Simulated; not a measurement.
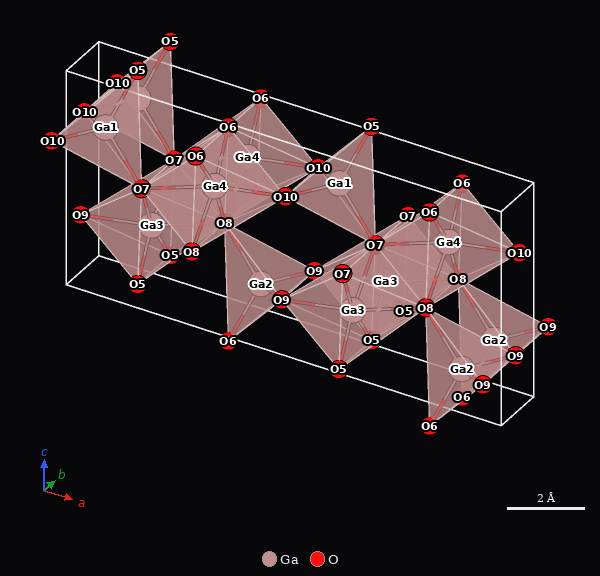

The structure of run 1 (polyhedral view of the cell 2 times as large as that of the calculation, set on its symmetry axes, seen slightly off an axis; polyhedra are completed across the faces of the cell; atoms are numbered from 1 in the order of the input).

## Ga2O3: a failed or faulty run and its cure

System: Ga2O3 (C2/m, 10 atoms in the cell).
Method of run 1: DFT, PBE, plane waves, PAW, Ueff = -5 eV on Ga p, no spin polarisation.

The structure derives from an entry of the Crystallography Open Database. Some settings of this run were made unusual or wrong on purpose. Text and figures count atoms from 1; the logs count them from 0 in places.

The input, run 1:
```yaml
crystal:
  lattice:
    - [6.107, -1.51855, 0.0]
    - [6.107, 1.51855, 0.0]
    - [-1.3859888959, 0.0, 5.630008738]
  atoms:
    - { symbol: Ga, position: [0.0905, 0.0905, 0.7946] }
    - { symbol: Ga, position: [0.9095, 0.9095, 0.2054] }
    - { symbol: Ga, position: [0.65866, 0.65866, 0.31402] }
    - { symbol: Ga, position: [0.34134, 0.34134, 0.68598] }
    - { symbol: O, position: [0.1645, 0.1645, 0.1098] }
    - { symbol: O, position: [0.8355, 0.8355, 0.8902] }
    - { symbol: O, position: [0.1733, 0.1733, 0.5632] }
    - { symbol: O, position: [0.8267, 0.8267, 0.4368] }
    - { symbol: O, position: [0.4959, 0.4959, 0.2566] }
    - { symbol: O, position: [0.5041, 0.5041, 0.7434] }
basis:
  ecutwfc: 420
kpoints:
  mp_grid: { grid: [10, 10, 6] }
hamiltonian:
  xc: pbe
  hubbard: { sites: [{ species: Ga, l: p, u_eff: -5.0 }] }
scf:
  occupations: { method: gaussian, width: 0.02 }
  max_iter: 60
output:
  forces: true
  eigenvalues: true
  stress: true
relax:
  adjacent_minimum: "off"
  f_tol: 0.01
  max_steps: 40
```

Command:
```bash
dft run input.yaml --threads 2 --pin off --max-ram 5120MiB --backend cpu --events-out ev --progress --plain --runs-dir out
```

Hardware: 2 threads of Intel Xeon (Sapphire Rapids), 176 GiB of memory available, shared host.

Output, shortened to warnings, some set-up lines, iterations and results (run 1):
```
Warning: output.stress: scf.convergence.dr2_threshold = 1e-7 eV (the SCF's general default) is looser than the 1e-9 eV advised for a printed stress (1e-10 eV for each atom of the cell: 10). What an SCF threshold leaves in a stress goes as its square root, and in the free energy as the threshold itself, and one threshold admits the most on a small cell: of the crystals measured, under no hybrid …
Basis set: ecut = 420 eV, 2037 PW (Γ), FFT grids on a1−a2, a2, a3, exchange–correlation on 48×90×80 points (8 copies of the dense FFT grid, shifted against one another)
Symmetry: 4 space group operations
k-points: 172 of 600
Initial density: superposition of atomic densities (chi_scale 0.1, normalization cell, long waves of neutral atoms under a Hubbard term (reshape's long-wave potential 0.03 eV rms, cloud 1.88 Å wide))
[...]
SCF iter   1: F=—  HF=-18552.493702 eV  |F-HF|=—  |Δ(HF+E_count)|=         —  Δρ=1.05e-1  dr2=5.09e0  ethr=3.10e-3  ⟨swp⟩=6.0  Hψ=31972  notcnv=0  defer=2
SCF iter   2: F=—  HF=-18550.828918 eV  |F-HF|=—  |Δ(HF+E_count)|=    1.66e0  Δρ=4.67e-2  dr2=1.07e0  ethr=3.10e-3  ⟨swp⟩=2.0  Hψ=18452  notcnv=0  defer=640
SCF iter   3: F=—  HF=-18550.374749 eV  |F-HF|=—  |Δ(HF+E_count)|=   4.54e-1  Δρ=1.63e-2  dr2=1.84e-1  ethr=1.22e-3  ⟨swp⟩=2.0  Hψ=16264  notcnv=0  defer=640
SCF iter   4: F=—  HF=-18550.303833 eV  |F-HF|=—  |Δ(HF+E_count)|=   7.09e-2  Δρ=4.39e-3  dr2=1.81e-2  ethr=2.09e-4  ⟨swp⟩=2.0  Hψ=16266  notcnv=0  defer=640
SCF iter   5: F=—  HF=-18550.316048 eV  |F-HF|=—  |Δ(HF+E_count)|=   1.22e-2  Δρ=2.84e-3  dr2=5.00e-3  ethr=2.05e-5  ⟨swp⟩=2.1  Hψ=17250  notcnv=0  defer=635
[... 38 lines ...]
SCF iter   2: F=—  HF=-18550.332367 eV  |F-HF|=—  |Δ(HF+E_count)|=   1.56e-6  Δρ=5.48e-5  dr2=1.14e-6  ethr=6.51e-9  ⟨swp⟩=2.0  Hψ=17372  notcnv=0
SCF iter   3: F=—  HF=-18550.332367 eV  |F-HF|=—  |Δ(HF+E_count)|=   2.08e-7  Δρ=1.79e-5  dr2=2.00e-7  ethr=1.29e-9  ⟨swp⟩=2.0  Hψ=15132  notcnv=0
SCF iter   4: F=-18550.332367 eV  HF=-18550.332367 eV  |F-HF|=4.24e-9  |Δ(HF+E_count)|=   9.26e-9  Δρ=3.14e-6  dr2=2.49e-8  ethr=1.14e-10  ⟨swp⟩=6.8  Hψ=35388  notcnv=0
SCF 6 converged in 4 iterations: F = -18550.332367 eV  dr2 = 2.49e-8
relax step   6: F+E_penalty+E_count = -18550.33236668 eV  Δ(F+E_penalty+E_count) = -7.542e-6 eV  max|allowed force component| = 8.895e-4 eV/Å  Δτ_max = 0.0004 Å  (4 SCF …
SCF converged after 4 iterations
Free energy (F): -18550.332367 eV
Harris-Foulkes:  -18550.332367 eV  (|F-HF|=4.24e-9)
Internal energy: -18550.332367 eV  (E = F + TS)
E sigma→0 (E₀):  -18550.332367 eV
Fermi energy:    9.210483 eV
--- Per-component energies (eV) ---
  E_band       = -105.872188
  E_kinetic    = 1514.788718
  E_local      = -9037.721109  (includes V_loc(G=0)·N_el)
  E_nonlocal   = 2020.505229
  E_hartree    = 4057.686087
  E_xc         = -711.069385
  E_vxc        = -788.633463  (∫ρ·V_xc dr)
  E_hubbard    = -10.642541  (on-site DFT+U / exact-exchange correction)
  E_vhub       = -7.450712  (the Hubbard potential's part of the band-sum identity)
  E_paw        = -8941.779103  (= ΣΔE_a)
  E_vpaw       = -1922.747265  (= ΣTr[D̂ρ^β])
  E_aug_tail   = 0.014310  (compensation charges beyond the density's cutoff)
  E_ewald      = -7442.114573
  E_smearing   = -0.000000  (= −TS)
  E_closure    = -0.000000  (closes the sum)
  Σ components = -18550.332367   (vs F -18550.332367, Δ=0.00e0)
--- Forces (eV/Å), atoms counted from 1 ---
  atom   1  Ga    -0.00032756     0.00000000    -0.00007162
  atom   2  Ga     0.00032756    -0.00000000     0.00007162
  atom   3  Ga    -0.00015530     0.00000000     0.00088954
  atom   4  Ga     0.00015530    -0.00000000    -0.00088954
  atom   5  O     -0.00032887    -0.00000000     0.00018104
  atom   6  O      0.00032887     0.00000000    -0.00018104
  atom   7  O     -0.00005057     0.00000000    -0.00068631
  atom   8  O      0.00005057    -0.00000000     0.00068631
  atom   9  O      0.00079375     0.00000000     0.00011913
  atom  10  O     -0.00079375    -0.00000000    -0.00011913
  max |Σ_I F_I| component: 1.08e-19 eV/Å
--- Stress (GPa, compression-positive) ---
        6.563298       0.000000       0.319831
        0.000000       6.550452      -0.000000
        0.319829      -0.000000       6.629742
  P = ⅓ Tr σ = 6.5812 GPa (65.812 kbar)
Occupation matrices written to [file]
--- Relaxed structure (6 steps of the walk, 6 accepted, 0 SCFs on fresh bases) ---
  F+E_penalty+E_count = -18550.33236668 eV   max|allowed force component| = 8.895e-4 eV/Å
  atoms:
    - { symbol: Ga, position: [0.09121828058740807, 0.09121828058740807, 0.795687173389998] }
    - { symbol: Ga, position: [0.9087817194125917, 0.9087817194125917, 0.20431282661000197] }
    - { symbol: Ga, position: [0.6593480238247713, 0.6593480238247713, 0.3130400265144673] }
    - { symbol: Ga, position: [0.3406519761752289, 0.3406519761752289, 0.6869599734855327] }
    - { symbol: O, position: [0.16895421215491202, 0.16895421215491202, 0.1086956370345101] }
    - { symbol: O, position: [0.8310457878450881, 0.8310457878450881, 0.89130436296549] }
[...]
```

**What went wrong, and how is the input to be mended?**

The input was spoiled on purpose: an enormous or negative U (`hamiltonian.hubbard`). Such a U lies far outside the physical range. The program still converged; that alone doesn't make its numbers results for the intended system. Warnings of the run: the SCF threshold is looser than advised for the printed stress.

A run of the same system that converges differs from this input as follows (lines with − go, lines with + come):
```diff
-  hubbard: { sites: [{ species: Ga, l: p, u_eff: -5.0 }] }
-  max_iter: 60
```

Output, shortened to warnings, some set-up lines, iterations and results (run 2):
```
Warning: output.stress: scf.convergence.dr2_threshold = 1e-7 eV (the SCF's general default) is looser than the 1e-9 eV advised for a printed stress (1e-10 eV for each atom of the cell: 10). What an SCF threshold leaves in a stress goes as its square root, and in the free energy as the threshold itself, and one threshold admits the most on a small cell: of the crystals measured, under no hybrid …
Basis set: ecut = 420 eV, 2037 PW (Γ), FFT grids on a1−a2, a2, a3, exchange–correlation on 48×90×80 points (8 copies of the dense FFT grid, shifted against one another)
Symmetry: 4 space group operations
k-points: 172 of 600
Initial density: superposition of atomic densities (neutral atoms: chi_scale 0, normalization atom), corrected by the library's trained network
[...]
SCF iter   1: F=—  HF=-18539.970976 eV  |F-HF|=—  |Δ(HF+E_count)|=         —  Δρ=1.11e-3  dr2=4.19e-4  ethr=1.77e-3  ⟨swp⟩=6.1  Hψ=34145  notcnv=0  defer=19
SCF iter   2: F=—  HF=-18539.972076 eV  |F-HF|=—  |Δ(HF+E_count)|=   1.10e-3  Δρ=5.91e-4  dr2=1.34e-4  ethr=4.77e-7  ⟨swp⟩=2.7  Hψ=19671  notcnv=0  defer=466
SCF iter   3: F=—  HF=-18539.972520 eV  |F-HF|=—  |Δ(HF+E_count)|=   4.44e-4  Δρ=2.15e-4  dr2=3.36e-5  ethr=1.53e-7  ⟨swp⟩=2.0  Hψ=16193  notcnv=0  defer=466
SCF iter   4: F=—  HF=-18539.972514 eV  |F-HF|=—  |Δ(HF+E_count)|=   5.87e-6  Δρ=6.36e-5  dr2=3.75e-6  ethr=3.81e-8  ⟨swp⟩=2.0  Hψ=15149  notcnv=0  defer=466
SCF iter   5: F=-18539.972517 eV  HF=-18539.972517 eV  |F-HF|=1.45e-7  |Δ(HF+E_count)|=   2.77e-6  Δρ=2.93e-5  dr2=8.50e-7  ethr=4.27e-9  ⟨swp⟩=2.1  Hψ=15980  notcnv=0  …
[... 35 lines ...]
SCF iter   2: F=—  HF=-18539.987650 eV  |F-HF|=—  |Δ(HF+E_count)|=   5.14e-5  Δρ=1.03e-4  dr2=3.95e-6  ethr=2.08e-8  ⟨swp⟩=2.0  Hψ=17132  notcnv=0  defer=678
SCF iter   3: F=—  HF=-18539.987649 eV  |F-HF|=—  |Δ(HF+E_count)|=   6.61e-7  Δρ=2.45e-5  dr2=4.43e-7  ethr=4.49e-9  ⟨swp⟩=2.2  Hψ=15276  notcnv=0  defer=678
SCF iter   4: F=-18539.987649 eV  HF=-18539.987649 eV  |F-HF|=1.99e-8  |Δ(HF+E_count)|=   2.31e-8  Δρ=5.67e-6  dr2=8.07e-8  ethr=1.14e-10  ⟨swp⟩=7.4  Hψ=36840  notcnv=0
SCF 6 converged in 4 iterations: F = -18539.987649 eV  dr2 = 8.07e-8
relax step   6: F+E_penalty+E_count = -18539.98764944 eV  Δ(F+E_penalty+E_count) = -1.679e-5 eV  max|allowed force component| = 1.609e-3 eV/Å  Δτ_max = 0.0007 Å  (4 SCF …
SCF converged after 4 iterations
Free energy (F): -18539.987649 eV
Harris-Foulkes:  -18539.987649 eV  (|F-HF|=1.99e-8)
Internal energy: -18539.987649 eV  (E = F + TS)
E sigma→0 (E₀):  -18539.987649 eV
Fermi energy:    9.429570 eV
--- Per-component energies (eV) ---
  E_band       = -88.783077
  E_kinetic    = 1521.904610
  E_local      = -9053.885253  (includes V_loc(G=0)·N_el)
  E_nonlocal   = 2021.453077
  E_hartree    = 4068.099352
  E_xc         = -713.184106
  E_vxc        = -791.171233  (∫ρ·V_xc dr)
  E_paw        = -8942.468828  (= ΣΔE_a)
  E_vpaw       = -1923.296458  (= ΣTr[D̂ρ^β])
  E_aug_tail   = 0.014400  (compensation charges beyond the density's cutoff)
  E_ewald      = -7441.920899
  E_smearing   = -0.000000  (= −TS)
  E_closure    = -0.000000  (closes the sum)
  Σ components = -18539.987649   (vs F -18539.987649, Δ=0.00e0)
--- Forces (eV/Å), atoms counted from 1 ---
  atom   1  Ga    -0.00040680     0.00000000     0.00031421
  atom   2  Ga     0.00040680    -0.00000000    -0.00031421
  atom   3  Ga    -0.00020563     0.00000000     0.00144075
  atom   4  Ga     0.00020563    -0.00000000    -0.00144075
  atom   5  O     -0.00076133    -0.00000000    -0.00031265
  atom   6  O      0.00076133     0.00000000     0.00031265
  atom   7  O     -0.00009499     0.00000000    -0.00131065
  atom   8  O      0.00009499    -0.00000000     0.00131065
  atom   9  O      0.00160910     0.00000000     0.00013625
  atom  10  O     -0.00160910    -0.00000000    -0.00013625
  max |Σ_I F_I| component: 2.17e-19 eV/Å
--- Stress (GPa, compression-positive) ---
        8.037036       0.000000       0.160217
        0.000000       8.623241      -0.000000
        0.160215      -0.000000       8.506547
  P = ⅓ Tr σ = 8.3889 GPa (83.889 kbar)
--- Relaxed structure (6 steps of the walk, 6 accepted, 0 SCFs on fresh bases) ---
  F+E_penalty+E_count = -18539.98764944 eV   max|allowed force component| = 1.609e-3 eV/Å
  atoms:
    - { symbol: Ga, position: [0.09146011097947991, 0.09146011097947991, 0.7957062261848308] }
    - { symbol: Ga, position: [0.9085398890205199, 0.9085398890205199, 0.2042937738151692] }
    - { symbol: Ga, position: [0.659229198985455, 0.659229198985455, 0.3132807672285793] }
    - { symbol: Ga, position: [0.3407708010145452, 0.3407708010145452, 0.6867192327714207] }
    - { symbol: O, position: [0.16900210378419303, 0.16900210378419303, 0.10896357389412646] }
    - { symbol: O, position: [0.8309978962158069, 0.8309978962158069, 0.8910364261058735] }
    - { symbol: O, position: [0.17221244015644677, 0.17221244015644677, 0.5602006510505355] }
    - { symbol: O, position: [0.8277875598435533, 0.8277875598435533, 0.4397993489494645] }
[...]
```

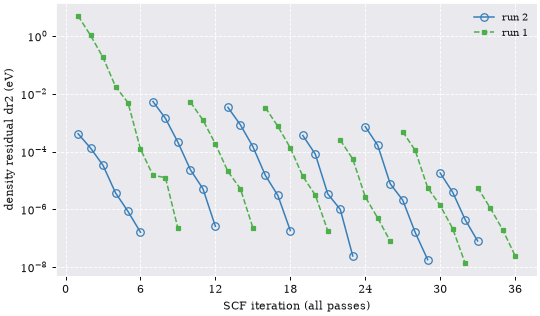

Convergence of the two runs: density residual dr2 against the SCF iteration. A break in a curve parts two SCF passes. Run 2 takes 33 iterations in all, and run 1 takes 36.

The two runs side by side:

| quantity | run 1 | run 2 |
| --- | --- | --- |
| outcome | converged | converged |
| free energy per atom (eV) | −1855.0332 | −1853.9988 |
| gap on the mesh (eV) | 2.56 | 2.38 |
| pressure (GPa) | 6.58 | 8.39 |
| largest force (eV/Å) | 0.001 | 0.002 |
| SCF iterations | 36 | 33 |
| irreducible k-points | 172 | 172 |
| wall time (shared host) | 3.4 min | 2.5 min |

The total energies belong to different models, so their difference says nothing on which is more stable or more accurate. The gap on the mesh goes from 2.56 to 2.38 eV. The pressure goes from 6.58 to 8.39 GPa. The SCF takes 33 iterations over all geometry steps against 36. The two runs start from different initial densities, which also moves the count.

Notes on run 2: The program warns: the SCF threshold is looser than advised for the printed stress. The cell is under a pressure of 8.4 GPa at this level, so it is not at its volume of zero pressure.
